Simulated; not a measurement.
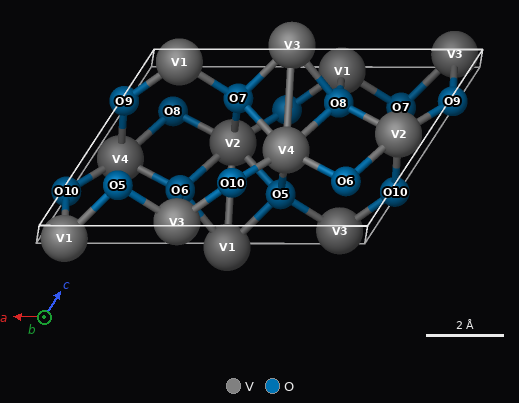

The input geometry (ball-and-stick view of the cell 2 times as large as that of the calculation, set on its symmetry axes, seen at an oblique angle; atoms are numbered from 1 in the order of the input).

## Single-point calculation of V2O3

The run: single-point calculation of V2O3 (C2/c, 10 atoms in the cell). Method and program: DFT, PBE, plane waves, PAW, Ueff = 2 eV on V d.

The structure derives from an entry of the Crystallography Open Database. The run did not end well. Figures and captions count atoms from 1; the log counts them from 0 in places.

Input file
```yaml
crystal:
  lattice:
    - [4.3048149301, -2.50135, 0.0]
    - [4.3048149301, 2.50135, 0.0]
    - [-3.0175869692, 0.0, 4.6498625351]
  atoms:
    - { symbol: V, position: [0.1641, 0.6461, 0.9534], spin: 2.0 }
    - { symbol: V, position: [0.3539, 0.8359, 0.5466], spin: 2.0 }
    - { symbol: V, position: [0.8359, 0.3539, 0.0466], spin: 2.0 }
    - { symbol: V, position: [0.6461, 0.1641, 0.4534], spin: 2.0 }
    - { symbol: O, position: [0.938, 0.748, 0.238] }
    - { symbol: O, position: [0.252, 0.062, 0.262] }
    - { symbol: O, position: [0.062, 0.252, 0.762] }
    - { symbol: O, position: [0.748, 0.938, 0.738] }
    - { symbol: O, position: [0.433, 0.567, 0.75] }
    - { symbol: O, position: [0.567, 0.433, 0.25] }
magnetization:
  spin_polarized: true
kpoints:
  mp_grid: { grid: [9, 9, 8] }
scf:
  occupations: { method: fermi_dirac, width: 0.05 }
hamiltonian:
  xc: pbe
  pseudopotentials: { kind: paw, frozen_core: stored }
  hubbard: { sites: [{ species: V, l: d, u_eff: 2.0 }], double_counting: fll }
output:
  forces: true
  stress: true
  populations: true
  efg: { quadrupole_moments_barn: { V: -0.052, O: -0.02558 } }
```

Launch command:
```bash
dft run input.yaml --threads 4 --pin off --max-ram 8192MiB --backend cpu --events-out ev --progress --plain --runs-dir out
```

The program's output
```
V: projections on atomic orbitals take those of the free atom [Ne] 3s2 3p6 3d3 4s2, of charge +0.00 (hamiltonian.pseudopotentials.projection_atoms); the dataset's partial waves leave at most 5.8e-7 of an orbital's norm unspanned inside its sphere
O: projections on atomic orbitals take those of the free atom [He] 2s2 2p4, of charge +0.00 (hamiltonian.pseudopotentials.projection_atoms); the dataset's partial waves leave at most 1.9e-8 of an orbital's norm unspanned inside its sphere
Engine: dft, x86_64-unknown-linux-gnu
Pseudopotentials: kind: paw
Pseudopotential: V, paw, valence charge 13, recommended cutoff 420 eV (normal), V.paw
Pseudopotential: O, paw, valence charge 6, recommended cutoff 420 eV (normal), O.paw
Functional definition: PBE
  parameter kappa = 0.804
  parameter beta = 0.06672455060314922
  exchange = pbe_x(kappa = kappa, mu = beta*pi^2/3)
  correlation = pbe_c(beta = beta)
Crystal: 10 atoms, lattice volume = 100.138 Å³
Basis set: ecut = 420 eV, 1965 PW (Γ), exchange–correlation on 72×72×80 points (8 copies of the dense FFT grid, shifted against one another)
Bands: 58, of which v1, the nominal top of the filled ones, is band 44 counted from 1 (43 counted from 0)
Symmetry: 4 space group operations
Space group: C2/c (ITA 15), of the structure as read, at distance tolerance 4.6e-5 Å
Magnetic group: BNS 15.85 (UNI 92), of the structure as read, at distance tolerance 4.6e-5 Å
k-points: 185 of 648
Non-local potential: V, projectors of the file, l = 0: 3, l = 1: 2, l = 2: 3, l = 3: 1
Non-local potential: O, projectors of the file, l = 0: 2, l = 1: 2, l = 2: 1
PAW form: soft (Blöchl's): semilocal exchange-correlation on the pseudo side does not see the compensation charge
PAW one-centre angular grid: V, 590 points (default); XC on 64 Gauss nodes
PAW one-centre angular grid: O, 110 points (default); XC on 64 Gauss nodes
Initial density: superposition of atomic densities (chi_scale 0.1, normalization cell, long waves kept (reshape's long-wave potential 0.00 eV rms))
Starting moments: Σ|m| = 8 μB on 4 of 10 sites
Initial wavefunctions: pseudopotential atomic-orbital guess
Functional: x = pbe(κ = 0.804, μ = 0.2195149727645171), c = pbe(β = 0.06672455060314922)
SCF iter   1: F=—  HF=-15054.485467 eV  |F-HF|=—  |Δ(HF+E_count)|=         —  Δρ=6.00e-2 (↑6.00e-2 ↓4.15e-2)  dr2=7.92e0  dr2_m=5.77e-1  M=8.000 μB ∫|m|=9.242 μB  β_m=1.00  ethr=3.10e-3  ⟨swp⟩=6.3  Hψ=72071  notcnv=0  defer=11
preconditioner: auto → Kerker (q_TF=auto, 2.670 Å⁻¹)  [metal: Δε(μ)=0.001 eV  Ē_g=9.260 eV  σ=0.050 eV  W_gap=0.01  n_scr=30 (ndim 8)  ℏωp=27.8 eV  f_vac=0.000  D(μ)=6.73/eV (n_scr^D=66)]
spin=Collinear: Kerker preconditioning applied to the charge; magnetization (m = ρ↑ − ρ↓) channel mixes plain (no charge-response kernel on spin).
SCF iter   2: F=—  HF=-15054.680618 eV  |F-HF|=—  |Δ(HF+E_count)|=   1.95e-1  Δρ=2.61e-2 (↑2.61e-2 ↓2.21e-2)  dr2=2.20e0  dr2_m=3.79e-2  M=8.000 μB ∫|m|=9.232 μB  β_m=1.00  ethr=3.10e-3  ⟨swp⟩=2.9  Hψ=43000  notcnv=0  defer=1328
SCF iter   3: F=—  HF=-15054.929001 eV  |F-HF|=—  |Δ(HF+E_count)|=   2.48e-1  Δρ=1.73e-2 (↑1.73e-2 ↓1.35e-2)  dr2=9.24e-1  dr2_m=1.62e-2  M=8.000 μB ∫|m|=9.103 μB  β_m=0.30  ethr=2.50e-3  ⟨swp⟩=2.0  Hψ=27330  notcnv=0  defer=1328
SCF iter   4: F=—  HF=-15055.064444 eV  |F-HF|=—  |Δ(HF+E_count)|=   1.35e-1  Δρ=8.79e-3 (↑8.79e-3 ↓7.18e-3)  dr2=1.31e-1  dr2_m=2.05e-2  M=8.000 μB ∫|m|=8.986 μB  β_m=0.30  ethr=1.05e-3  ⟨swp⟩=2.5  Hψ=35229  notcnv=0  defer=1382
SCF iter   5: F=—  HF=-15055.247520 eV  |F-HF|=—  |Δ(HF+E_count)|=   1.83e-1  Δρ=7.18e-3 (↑7.18e-3 ↓4.18e-3)  dr2=4.55e-2  dr2_m=2.16e-2  M=8.000 μB ∫|m|=8.927 μB  β_m=0.30  ethr=1.49e-4  ⟨swp⟩=3.2  Hψ=32981  notcnv=0  defer=1429
SCF iter   6: F=—  HF=-15055.373921 eV  |F-HF|=—  |Δ(HF+E_count)|=   1.26e-1  Δρ=6.54e-3 (↑6.54e-3 ↓4.04e-3)  dr2=1.41e-2  dr2_m=2.09e-2  M=8.000 μB ∫|m|=8.882 μB  β_m=0.30  ethr=5.17e-5  ⟨swp⟩=2.1  Hψ=31873  notcnv=0  defer=1429
SCF iter   7: F=—  HF=-15055.465445 eV  |F-HF|=—  |Δ(HF+E_count)|=   9.15e-2  Δρ=4.83e-3 (↑3.91e-3 ↓4.83e-3)  dr2=5.98e-3  dr2_m=1.59e-2  M=8.000 μB ∫|m|=8.846 μB  β_m=0.30  ethr=1.60e-5  ⟨swp⟩=2.3  Hψ=40556  notcnv=0  defer=1433
SCF iter   8: F=—  HF=-15055.528047 eV  |F-HF|=—  |Δ(HF+E_count)|=   6.26e-2  Δρ=5.81e-3 (↑5.81e-3 ↓3.31e-3)  dr2=3.09e-3  dr2_m=1.84e-2  M=8.000 μB ∫|m|=8.795 μB  β_m=0.30  ethr=6.79e-6  ⟨swp⟩=2.4  Hψ=34975  notcnv=0  defer=1428
SCF iter   9: F=—  HF=-15055.581689 eV  |F-HF|=—  |Δ(HF+E_count)|=   5.36e-2  Δρ=6.66e-3 (↑6.66e-3 ↓2.61e-3)  dr2=6.62e-3  dr2_m=1.87e-2  M=8.000 μB ∫|m|=8.750 μB  β_m=0.30  ethr=3.51e-6  ⟨swp⟩=2.0  Hψ=30727  notcnv=0  defer=1420
SCF iter  10: F=—  HF=-15055.632030 eV  |F-HF|=—  |Δ(HF+E_count)|=   5.03e-2  Δρ=8.79e-3 (↑8.79e-3 ↓1.18e-3)  dr2=2.37e-2  dr2_m=2.04e-2  M=8.000 μB ∫|m|=8.702 μB  β_m=0.30  ethr=3.51e-6  ⟨swp⟩=2.5  Hψ=35732  notcnv=0  defer=1418
SCF iter  11: F=—  HF=-15055.666945 eV  |F-HF|=—  |Δ(HF+E_count)|=   3.49e-2  Δρ=7.80e-3 (↑7.80e-3 ↓1.24e-3)  dr2=1.76e-2  dr2_m=1.67e-2  M=8.000 μB ∫|m|=8.666 μB  β_m=0.30  ethr=3.51e-6  ⟨swp⟩=2.2  Hψ=34160  notcnv=0  defer=1422
Mixer restart at iter 11: flushing history
spin-set hold released at iteration 11 (site moments contracting): the magnetisation degrees of freedom join the quasi-Newton model from the next iteration; the mixer history was flushed
SCF iter  12: F=—  HF=-15055.695150 eV  |F-HF|=—  |Δ(HF+E_count)|=   2.82e-2  Δρ=6.98e-3 (↑6.98e-3 ↓1.33e-3)  dr2=1.39e-2  dr2_m=1.34e-2  M=8.000 μB ∫|m|=8.635 μB  β_m=0.35  ethr=3.51e-6  ⟨swp⟩=2.2  Hψ=35061  notcnv=0  defer=1429
SCF iter  13: F=—  HF=-15055.764058 eV  |F-HF|=—  |Δ(HF+E_count)|=   6.89e-2  Δρ=4.22e-3 (↑4.22e-3 ↓4.34e-4)  dr2=8.18e-3  dr2_m=4.28e-3  M=8.000 μB ∫|m|=8.516 μB  β_m=0.58  ethr=3.51e-6  ⟨swp⟩=2.2  Hψ=40069  notcnv=0  defer=1427
SCF iter  14: F=—  HF=-15055.784080 eV  |F-HF|=—  |Δ(HF+E_count)|=   2.00e-2  Δρ=1.70e-3 (↑1.70e-3 ↓7.07e-4)  dr2=1.11e-3  dr2_m=8.36e-4  M=8.000 μB ∫|m|=8.396 μB  β_m=0.79  ethr=3.51e-6  ⟨swp⟩=2.5  Hψ=43316  notcnv=0  defer=1462
SCF iter  15: F=—  HF=-15055.785836 eV  |F-HF|=—  |Δ(HF+E_count)|=   1.76e-3  Δρ=1.28e-3 (↑1.28e-3 ↓1.93e-4)  dr2=7.09e-4  dr2_m=3.69e-4  M=8.000 μB ∫|m|=8.420 μB  β_m=0.90  ethr=1.26e-6  ⟨swp⟩=2.0  Hψ=37913  notcnv=0  defer=1465
SCF iter  16: F=—  HF=-15055.788209 eV  |F-HF|=—  |Δ(HF+E_count)|=   2.37e-3  Δρ=6.76e-4 (↑6.76e-4 ↓1.09e-4)  dr2=2.35e-4  dr2_m=9.98e-5  M=8.000 μB ∫|m|=8.398 μB  β_m=0.95  ethr=8.05e-7  ⟨swp⟩=2.0  Hψ=36351  notcnv=0  defer=1463
SCF iter  17: F=—  HF=-15055.789256 eV  |F-HF|=—  |Δ(HF+E_count)|=   1.05e-3  Δρ=4.62e-4 (↑4.62e-4 ↓3.16e-4)  dr2=3.34e-4  dr2_m=2.40e-5  M=8.000 μB ∫|m|=8.388 μB  β_m=0.93  ethr=2.67e-7  ⟨swp⟩=2.9  Hψ=37434  notcnv=0  defer=1458
SCF iter  18: F=—  HF=-15055.789434 eV  |F-HF|=—  |Δ(HF+E_count)|=   1.78e-4  Δρ=2.34e-4 (↑2.34e-4 ↓8.63e-5)  dr2=3.59e-5  dr2_m=1.08e-5  M=8.000 μB ∫|m|=8.392 μB  β_m=0.97  ethr=2.67e-7  ⟨swp⟩=2.5  Hψ=40236  notcnv=0  defer=1462
SCF iter  19: F=—  HF=-15055.789541 eV  |F-HF|=—  |Δ(HF+E_count)|=   1.06e-4  Δρ=9.23e-5 (↑9.23e-5 ↓3.67e-5)  dr2=6.66e-6  dr2_m=2.05e-6  M=8.000 μB ∫|m|=8.390 μB  β_m=0.98  ethr=4.08e-8  ⟨swp⟩=2.0  Hψ=37650  notcnv=0  defer=1542
SCF iter  20: F=—  HF=-15055.789556 eV  |F-HF|=—  |Δ(HF+E_count)|=   1.53e-5  Δρ=6.40e-5 (↑6.40e-5 ↓1.45e-5)  dr2=2.39e-6  dr2_m=8.31e-7  M=8.000 μB ∫|m|=8.388 μB  β_m=0.99  ethr=7.56e-9  ⟨swp⟩=2.0  Hψ=36407  notcnv=0  defer=1549
SCF iter  21: F=—  HF=-15055.789561 eV  |F-HF|=—  |Δ(HF+E_count)|=   5.03e-6  Δρ=2.86e-5 (↑2.86e-5 ↓8.24e-6)  dr2=5.99e-7  dr2_m=1.54e-7  M=8.000 μB ∫|m|=8.388 μB  β_m=1.00  ethr=2.72e-9  ⟨swp⟩=2.0  Hψ=35864  notcnv=0  defer=1554
SCF iter  22: F=—  HF=-15055.789562 eV  |F-HF|=—  |Δ(HF+E_count)|=   1.61e-6  Δρ=1.99e-5 (↑1.99e-5 ↓1.68e-5)  dr2=8.76e-7  dr2_m=4.17e-8  M=8.000 μB ∫|m|=8.388 μB  β_m=0.97  ethr=6.81e-10  ⟨swp⟩=2.1  Hψ=36301  notcnv=0  defer=1555
SCF iter  23: F=—  HF=-15055.789563 eV  |F-HF|=—  |Δ(HF+E_count)|=   1.55e-7  Δρ=1.10e-5 (↑1.10e-5 ↓2.69e-6)  dr2=1.11e-7  dr2_m=2.35e-8  M=8.000 μB ∫|m|=8.388 μB  β_m=0.98  ethr=6.81e-10  ⟨swp⟩=2.4  Hψ=38856  notcnv=0  defer=1555
SCF iter  24: F=-15055.789563 eV  HF=-15055.789563 eV  |F-HF|=2.04e-9  |Δ(HF+E_count)|=   1.82e-7  Δρ=4.09e-6 (↑4.09e-6 ↓1.80e-6)  dr2=3.09e-8  dr2_m=2.47e-9  M=8.000 μB ∫|m|=8.388 μB  ethr=1.14e-10  ⟨swp⟩=10.0  Hψ=75162  notcnv=0
SCF 1 converged in 24 iterations: F = -15055.789563 eV  dr2 = 3.09e-8
  greatest PAW one-centre occupation: 1.000 electrons in one spin orbital (limit 2), on the V atom at site 3 (counted from 0), in its partial waves of l = 0
Symmetry: 2 space group operations
k-points: 185 of 648 (time reversal used)
Initial density: read from a saved state, or passed on in memory by an earlier SCF of this step, an earlier step, the calling program or the single point that the run made first
Starting moments: Σ|m| = 8 μB on 4 of 10 sites; this step starts from the density that it was given
Initial wavefunctions: those read from a saved state, or passed on in memory by an earlier step or the calling program
iter 1 solved again at ethr=3.51e-11 eV; its pass at ethr=1.14e-6 eV (dr2=3.09e-8 eV) is discarded
SCF iter   1: F=—  HF=-15055.789563 eV  |F-HF|=—  |Δ(HF+E_count)|=         —  Δρ=4.09e-6 (↑4.09e-6 ↓1.80e-6)  dr2=3.09e-8  dr2_m=2.47e-9  M=8.000 μB ∫|m|=8.388 μB  ethr=3.51e-11  ⟨swp⟩=1.0  Hψ=96356  notcnv=0
preconditioner: auto → Kerker (q_TF=auto, 2.670 Å⁻¹)  [metal: Δε(μ)=0.012 eV  Ē_g=10.351 eV  σ=0.050 eV  W_gap=0.06  n_scr=30 (ndim 8)  ℏωp=27.8 eV  f_vac=0.022  D(μ)=1.21/eV (n_scr^D=2)]
spin=Collinear: Kerker preconditioning applied to the charge; magnetization (m = ρ↑ − ρ↓) channel mixes plain (no charge-response kernel on spin).
SCF iter   2: F=—  HF=-15055.791533 eV  |F-HF|=—  |Δ(HF+E_count)|=   1.97e-3  Δρ=4.89e-4 (↑4.89e-4 ↓4.59e-4)  dr2=4.98e-4  dr2_m=3.50e-5  M=8.000 μB ∫|m|=8.387 μB  ethr=1.14e-6  ⟨swp⟩=1.0  Hψ=84628  notcnv=0
SCF iter   3: F=—  HF=-15055.793954 eV  |F-HF|=—  |Δ(HF+E_count)|=   2.42e-3  Δρ=2.09e-4 (↑2.03e-4 ↓2.09e-4)  dr2=1.03e-4  dr2_m=2.46e-6  M=8.000 μB ∫|m|=8.385 μB  ethr=7.33e-7  ⟨swp⟩=1.0  Hψ=63757  notcnv=0
SCF iter   4: F=—  HF=-15055.794011 eV  |F-HF|=—  |Δ(HF+E_count)|=   5.68e-5  Δρ=3.60e-5 (↑3.60e-5 ↓2.68e-5)  dr2=3.51e-6  dr2_m=9.90e-8  M=8.000 μB ∫|m|=8.386 μB  ethr=1.51e-7  ⟨swp⟩=1.0  Hψ=59017  notcnv=0
SCF iter   5: F=—  HF=-15055.794012 eV  |F-HF|=—  |Δ(HF+E_count)|=   5.49e-7  Δρ=8.41e-6 (↑8.41e-6 ↓6.86e-6)  dr2=1.60e-7  dr2_m=7.35e-9  M=8.000 μB ∫|m|=8.386 μB  ethr=4.90e-9  ⟨swp⟩=1.0  Hψ=58815  notcnv=0
SCF iter   6: F=-15055.794012 eV  HF=-15055.794012 eV  |F-HF|=3.20e-9  |Δ(HF+E_count)|=   1.08e-7  Δρ=1.54e-6 (↑1.54e-6 ↓1.53e-6)  dr2=4.63e-9  dr2_m=4.50e-10  M=8.000 μB ∫|m|=8.386 μB  ethr=1.14e-10  ⟨swp⟩=1.0  Hψ=59939  notcnv=0
SCF iter   7: F=-15055.794012 eV  HF=-15055.794012 eV  |F-HF|=3.24e-9  |Δ(HF+E_count)|=  2.00e-11  Δρ=1.54e-6 (↑1.54e-6 ↓1.53e-6)  dr2=4.67e-9  dr2_m=4.51e-10  M=8.000 μB ∫|m|=8.386 μB  ethr=5.26e-12  ⟨swp⟩=1.0  Hψ=67079  notcnv=0
SCF 2 converged in 7 iterations: F = -15055.794012 eV  dr2 = 4.67e-9
  greatest PAW one-centre occupation: 1.000 electrons in one spin orbital (limit 2), on the V atom at site 1 (counted from 0), in its partial waves of l = 0
iter 1 solved again at ethr=5.31e-12 eV; its pass at ethr=3.10e-3 eV (dr2=4.68e-9 eV) is discarded
SCF iter   1: F=—  HF=-15055.794012 eV  |F-HF|=—  |Δ(HF+E_count)|=         —  Δρ=1.54e-6 (↑1.54e-6 ↓1.53e-6)  dr2=4.68e-9  dr2_m=4.51e-10  M=8.000 μB ∫|m|=8.386 μB  β_m=0.30  ethr=5.31e-12  ⟨swp⟩=3.2  Hψ=77764  notcnv=0
preconditioner: auto → Kerker (q_TF=auto, 2.670 Å⁻¹)  [metal: Δε(μ)=0.022 eV  Ē_g=10.349 eV  σ=0.050 eV  W_gap=0.11  n_scr=30 (ndim 8)  ℏωp=27.8 eV  f_vac=0.022  D(μ)=0.47/eV (n_scr^D=0)]
spin=Collinear: Kerker preconditioning applied to the charge; magnetization (m = ρ↑ − ρ↓) channel mixes plain (no charge-response kernel on spin).
SCF iter   2: F=-15055.794012 eV  HF=-15055.794012 eV  |F-HF|=4.64e-10  |Δ(HF+E_count)|=  5.38e-10  Δρ=1.04e-6 (↑1.04e-6 ↓9.24e-7)  dr2=1.40e-9  dr2_m=3.37e-10  M=8.000 μB ∫|m|=8.386 μB  ethr=5.31e-12  ⟨swp⟩=4.8  Hψ=46430  notcnv=0
SCF 3 converged in 2 iterations: F = -15055.794012 eV  dr2 = 1.40e-9
Symmetry: 1 space group operations
k-points: 325 of 648 (time reversal used)
iter 1 solved again at ethr=1.59e-12 eV; its pass at ethr=1.14e-6 eV (dr2=1.40e-9 eV) is discarded
SCF iter   1: F=—  HF=-15055.794012 eV  |F-HF|=—  |Δ(HF+E_count)|=         —  Δρ=1.04e-6 (↑1.04e-6 ↓9.19e-7)  dr2=1.38e-9  dr2_m=3.38e-10  M=8.000 μB ∫|m|=8.386 μB  ethr=1.59e-12  ⟨swp⟩=1.0  Hψ=169212  notcnv=0
spin=Collinear: Kerker preconditioning applied to the charge; magnetization (m = ρ↑ − ρ↓) channel mixes plain (no charge-response kernel on spin).
SCF iter   2: F=-15055.794012 eV  HF=-15055.794012 eV  |F-HF|=4.45e-9  |Δ(HF+E_count)|=   1.71e-9  Δρ=1.51e-6 (↑1.51e-6 ↓9.48e-7)  dr2=5.47e-9  dr2_m=2.31e-10  M=8.000 μB ∫|m|=8.386 μB  ethr=1.57e-12  ⟨swp⟩=1.0  Hψ=139044  notcnv=0
SCF 4 converged in 2 iterations: F = -15055.794012 eV  dr2 = 5.47e-9
  greatest PAW one-centre occupation: 1.000 electrons in one spin orbital (limit 2), on the V atom at site 0 (counted from 0), in its partial waves of l = 0
```

What the run reported

| quantity | value |
| --- | --- |
| outcome | stopped at the time limit |
| space group (tolerance 0.01 Å) | C2/c (15) |
| hardware | 4 threads of Intel Xeon (Sapphire Rapids), 64 GiB of memory available, shared host |
| wall time | 6.3 min (CPU time 24 min) |
| peak memory | 6.9 GiB |

Diagnosis

Settings chosen away from the usual ones: hamiltonian.hubbard = {"sites": [{"species": "V", "l": "d", "u_eff": 2.0}], "double_counting": "fll"}. The run was cut off by its time limit, so the output is incomplete. Notes on the run: the search outside the symmetry group is no proof of a minimum.
